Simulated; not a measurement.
System: GaN, space group F-43m (No. 216).

Structure:
```xyz
2
Lattice="0.0000 2.2535 2.2535 2.2535 0.0000 2.2535 2.2535 2.2535 0.0000" Properties=species:S:1:pos:R:3 pbc="T T T"
Ga    0.0000    0.0000    0.0000
N     3.3803    3.3803    3.3803
```

Computed with an electronic-structure code: deformation of a crystal at fixed volume, lengths along the axis scaled against those across it, fractional coordinates fixed, by plane-wave density functional theory with PAW datasets, free energies less that of the undisturbed cell, pressure positive in compression; scalar-relativistic. Level: r2SCAN, no spin polarisation.

wave cutoff 500 eV; k mesh 12×12×12; occupations Gaussian; smearing width 0.05 eV; k shift (0, 0, 0) (mesh steps); start as given; path tetragonal; axis direction (0, 0, 1) (Cartesian unit vector).

What does the calculation give for the energy change and pressure against relative axial ratio? The relative axial ratio takes the values 0.650, 0.707, 0.780, 0.850, 0.920, 0.960, 1.000, 1.050, 1.100, 1.200, 1.300, 1.414, 1.500.

The energy change is 379 meV/atom at relative axial ratio 0.650 and 890 meV/atom at 1.500; the lowest computed point is at relative axial ratio 1.000 (0 meV/atom). The pressure goes from −12.8 GPa at relative axial ratio 0.650 to −5.3 GPa at 1.500, not monotonically, with a high of −1.2 GPa at 1.000.

```tsv
axial ratio relative to the start	energy change (meV/atom)	pressure (GPa)
0.650	379	-12.8
0.707	251	-9.3
0.780	139	-5.6
0.850	65	-3.1
0.920	19	-1.7
0.960	5	-1.3
1.000	0	-1.2
1.050	8	-1.3
1.100	33	-1.8
1.200	138	-3.1
1.300	319	-4.6
1.414	614	-5.5
1.500	890	-5.3
```

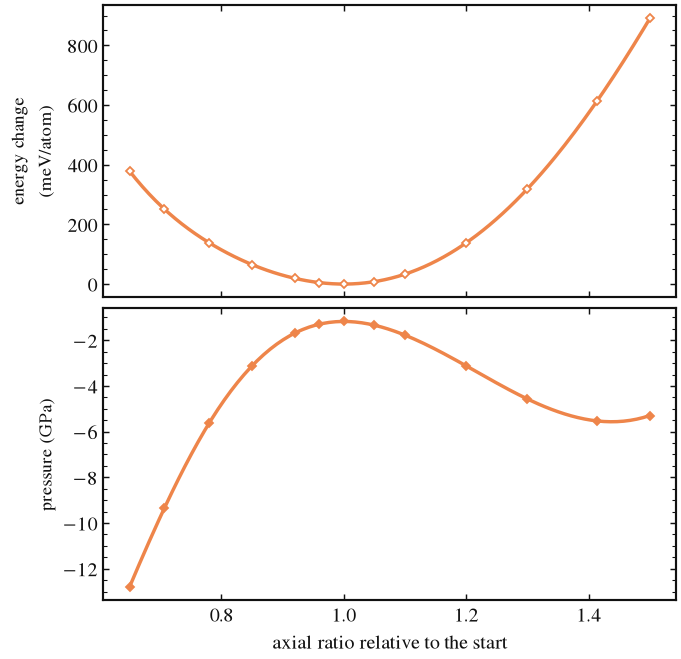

Caveats: gap closes along the scan on a mesh chosen for the insulator; reference crystal is not relaxed.

Cost: 13 of the runs behind this (r2SCAN single point; inputs of 2 atoms) needed 6.3 to 9.8 s of wall time each (median 7.2 s), on one thread of Intel Xeon Platinum 8488C (Sapphire Rapids) or Intel Xeon at 2.5 GHz (Skylake/Cascade Lake). Launch command: `dft run input.yaml --threads 1 --pin off --max-ram 2560MiB --backend cpu --events-out ev --progress --plain --runs-dir out`. The hosts were shared, and the program was a development build.
